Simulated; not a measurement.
**MgO: density, localisation and related maps**

```
Mg O
1.0
     2.14279    2.14279    0.00000
     2.14279   -2.14279    0.00000
     0.00000    0.00000   -4.28559
Mg O
2 2
Direct
  0.00000 0.00000 0.98107
  0.50000 0.50000 0.48107
  0.00000 0.00000 0.52875
  0.50000 0.50000 0.02875
```

Space group I4mm; changed on purpose from its base cell (mode 6 frozen in at -0.121 Å, equal normal strain along x, y and z +0.0167); not relaxed (largest force 1.1 eV/Å); computed pressure about −4 GPa in this cell; PAW files of the earlier set (soft_1).

All numbers below come from an electronic-structure code, DFT PBEsol, scalar-relativistic, plane waves, PAW.

The density is the valence pseudo-density of a PAW calculation; it isn't the true density close to the nuclei.

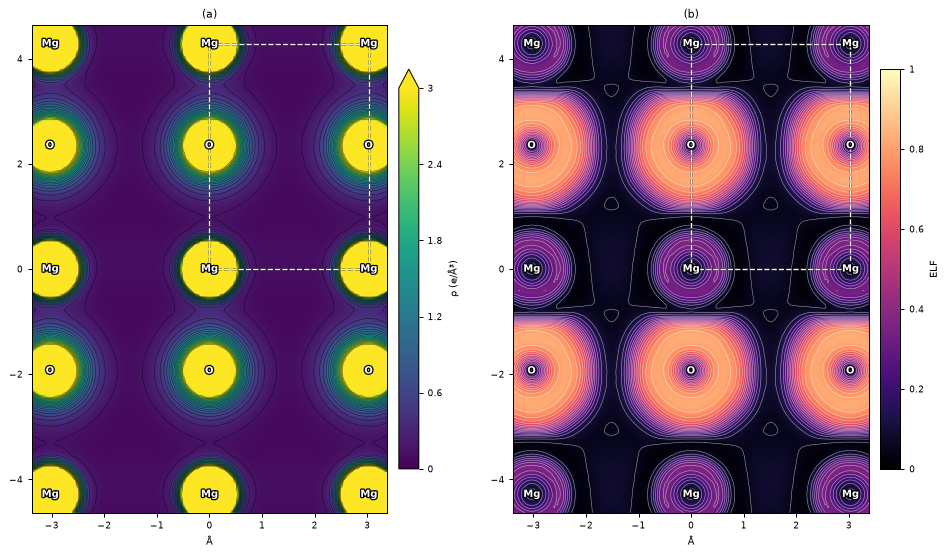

Figure 1. (a) valence electron density; (b) electron localisation function on the (100) plane of the conventional cell.

Question: What do the fields say about this system?

Answer:
- The plane passes through Mg and O nuclei.
- Mg–O (1.94 Å): the density is about 0.48 e/Å³ at the midpoint; the ELF peaks at about 0.85 in the valence shell of O, 0.6 Å from its nucleus, and is about 0.35 at the midpoint; a largely ionic contact.
- Between the atoms the lowest density in this plane is 0.06 e/Å³.

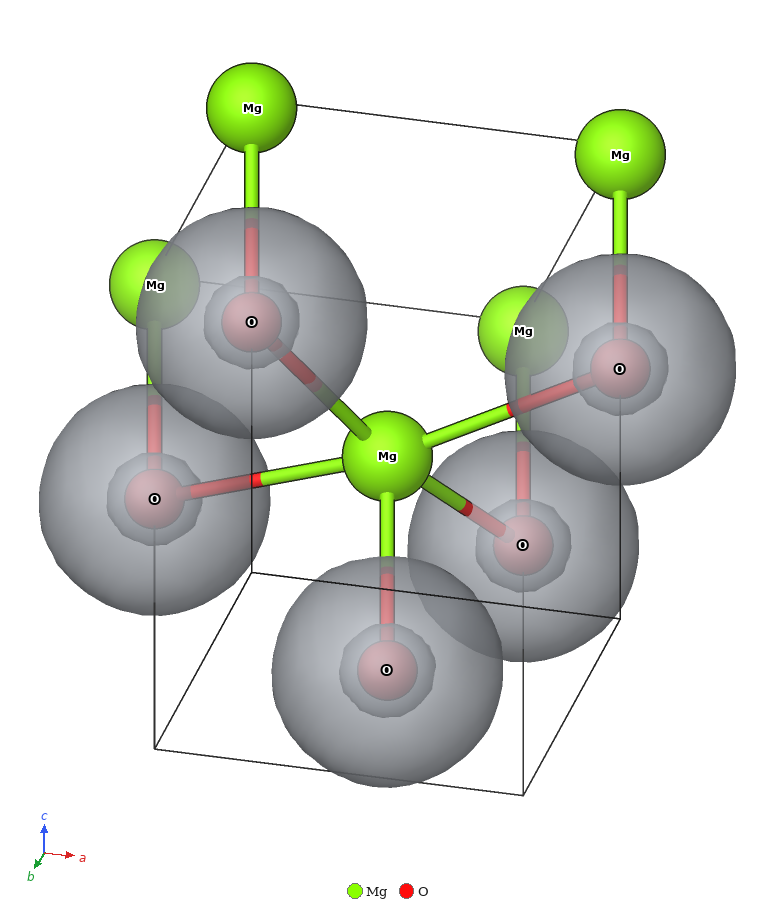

Figure 2. Isosurface of the ELF at 0.7 (grey), seen at an oblique angle. Core shells and regions of very low density are left out. Sticks mark near contacts.

Question: What do the ELF domains correspond to?

Answer: The surface consists of two regions wrapped around O (the valence shell of each), counted in one cell of 4 atoms. Any copies at cell faces, edges or corners count once.


 Mg–O (2.15 Å): the ELF peaks at about 0.85 in the valence shell of O, 0.6 Å from its nucleus, and is about 0.35 at the midpoint (a closed-shell, largely ionic contact).

Question: Metal or insulator at this level of theory?

Answer: It is gapped, with a Kohn–Sham gap of 4.2 eV on the k-point mesh, an upper bound to the gap of this method.

The PBEsol single point behind this (2 atoms in its input) took 7.5 s (wall time) on one thread of Arm Neoverse N1, with a peak memory of 0.3 GiB. Command: `dft run input.yaml --threads 1 --pin off --max-ram 2048MiB --backend cpu --events-out ev --progress --plain --runs-dir out`. The host was shared, so the time is rough. The program was a development build.
